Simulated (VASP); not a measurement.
**A series of single points on AlCo**

System: AlCo (2 atoms in the cell).
Method: Kohn-Sham DFT of a periodic cell, PBE, VASP PAW PBE potentials, recommended, spin-polarised (VASP 6.6.1).

The 7 runs differ only in the geometry, by an even scaling of the cell at fixed fractional positions. The structure derives from a Materials Project entry.

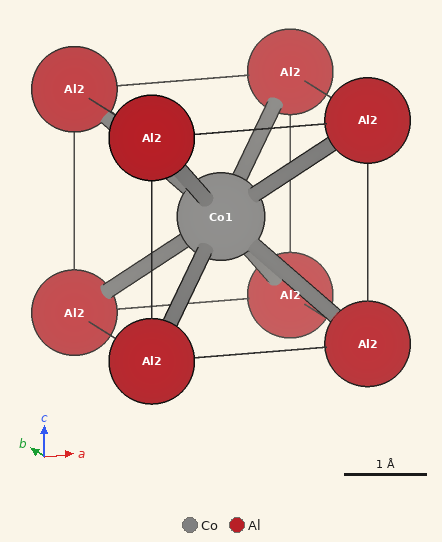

Figure 1. The structure of run 4 (ball-and-stick view of the cell of the calculation, seen slightly off an axis; atoms are numbered from 1 in the order of the input).

### INCAR of run 4
```
ALGO = Normal
EDIFF = 1E-7
ENCUT = 520
GGA = PE
ISIF = 2
ISMEAR = -1
ISPIN = 2
LASPH = T
LCHARG = F
LMAXMIX = 4
LORBIT = 11
LREAL = F
LWAVE = F
MAGMOM = 2 0
NBANDS = 17
NELM = 100
PREC = Accurate
SIGMA = 0.05
```

### KPOINTS of run 4
```
k-points
0
Gamma
  9 9 9
```

### POSCAR of run 4
```
AlCo
1.0
    2.8194032100      0.0000000000      0.0000000000
    0.0000000000      2.8194032100      0.0000000000
    0.0000000000      0.0000000000      2.8194032100
Co Al
1 1
Direct
    0.5000000000      0.5000000000      0.5000000000
    0.0000000000      0.0000000000      0.0000000000
```

Command:
```bash
cat potpaw_PBE.64/Co/POTCAR potpaw_PBE.64/Al/POTCAR > POTCAR
mpirun -np 1 vasp_std > vasp.out
```

Run 2 has the same physical settings and fractional positions; its lattice vectors (Å) are:
```
   2.781298    0.000000    0.000000
   0.000000    2.781298    0.000000
   0.000000    0.000000    2.781298
```

### Results, with one run withheld

| run | volume per atom (Å³) | free energy per atom, from the lowest run given (meV) | pressure (GPa) |
| --- | --- | --- | --- |
| 1 | 10.533 | 63.83 | 21.08 |
| 2 | 10.758 | ? | ? |
| 3 | 10.982 | 19.61 | 10.90 |
| 4 | 11.206 | 7.47 | 6.54 |
| 5 | 11.430 | 1.13 | 2.61 |
| 6 | 11.654 | 0.00 | −0.92 |
| 7 | 11.878 | 3.58 | −4.12 |

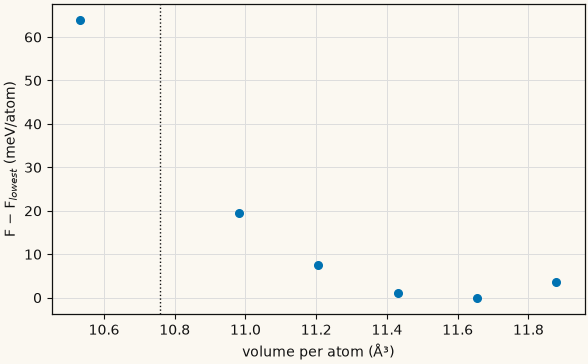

Figure 2. Free energy per atom of the runs given; the dotted line marks run 2.

What should run 2 give?

A cubic polynomial in V^(−2/3) (the Birch–Murnaghan form), fitted to the 6 runs given, misses them by at most 0.01 meV per atom. With x = V^(−2/3) − 0.19899 Å⁻², it reads F = 5.2514 + 2891.5 x + 3.8526e+05 x² + 1.8197e+05 x³ (meV per atom). At run 2 it gives 38.11 meV per atom, and the run itself gives 38.16. The slope of the fit gives a pressure −dF/dV of 15.68 GPa there, and the run prints 15.73 GPa. The fit has its minimum at 11.593 Å³ per atom, where V d²F/dV² gives 179 GPa: the bulk modulus at this level, since symmetry fixes the shape and the positions.

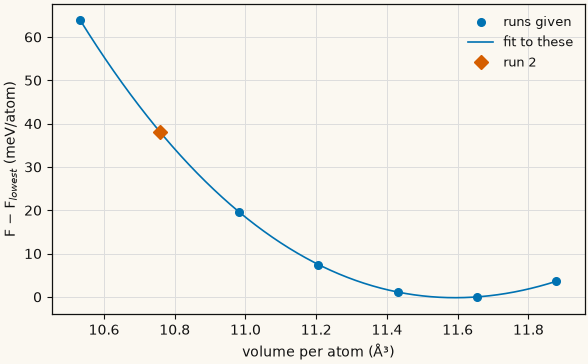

Figure 3. The fit and the withheld run.

### OSZICAR and lines of OUTCAR (run 2)
```
N       E                     dE             d eps       ncg     rms          rms(c)
DAV:   1     0.375151417167E+02    0.37515E+02   -0.49122E+03  2452   0.753E+02
DAV:   2    -0.110974195844E+02   -0.48613E+02   -0.43450E+02  2687   0.152E+02
DAV:   3    -0.131156653844E+02   -0.20182E+01   -0.19832E+01  2889   0.325E+01
DAV:   4    -0.131461542310E+02   -0.30489E-01   -0.30469E-01  2896   0.357E+00
DAV:   5    -0.131470334896E+02   -0.87926E-03   -0.87920E-03  2969   0.649E-01    0.143E+01
DAV:   6    -0.153937263814E+02   -0.22467E+01   -0.42041E+01  2664   0.712E+01    0.153E+01
DAV:   7    -0.119465249032E+02    0.34472E+01   -0.22485E+01  2706   0.455E+01    0.251E+00
DAV:   8    -0.119302786312E+02    0.16246E-01   -0.16062E-01  2902   0.267E+00    0.128E+00
DAV:   9    -0.119190788732E+02    0.11200E-01   -0.36657E-02  3134   0.138E+00    0.745E-01
DAV:  10    -0.119180627478E+02    0.10161E-02   -0.97090E-04  3113   0.203E-01    0.193E-01
DAV:  11    -0.119180960359E+02   -0.33288E-04   -0.26263E-04  2970   0.120E-01    0.115E-01
DAV:  12    -0.119180983984E+02   -0.23625E-05   -0.22563E-04  3130   0.107E-01    0.354E-02
DAV:  13    -0.119181020160E+02   -0.36176E-05   -0.93707E-06  3018   0.256E-02    0.117E-02
DAV:  14    -0.119181023983E+02   -0.38231E-06   -0.21712E-06  2891   0.935E-03    0.352E-03
DAV:  15    -0.119181024373E+02   -0.38986E-07   -0.47578E-07  1867   0.476E-03
   1 F= -.11918102E+02 E0= -.11916186E+02  d E =-.383370E-02  mag=    -0.0000
[... from OUTCAR:]
  free energy    TOTEN  =       -11.91810244 eV
  energy without entropy =      -11.91426874  energy(sigma->0) =      -11.91618559
 E-fermi :  11.5950     XC(G=0): -12.6257     alpha+bet :-20.3487
  free  energy   TOTEN  =       -11.9181024373 eV
  energy  without entropy=      -11.9142687367  energy(sigma->0) =      -11.91618559
```

Wall time of the runs with 2 atoms in the input: PBE single point, 15 s; PBE equation of state (5 runs), 17 to 21 s each. They ran on one MPI rank of Intel Xeon Platinum 8488C (Sapphire Rapids). The times give a sense of scale, and aren't a controlled comparison. The hosts were shared, so the times are rough.
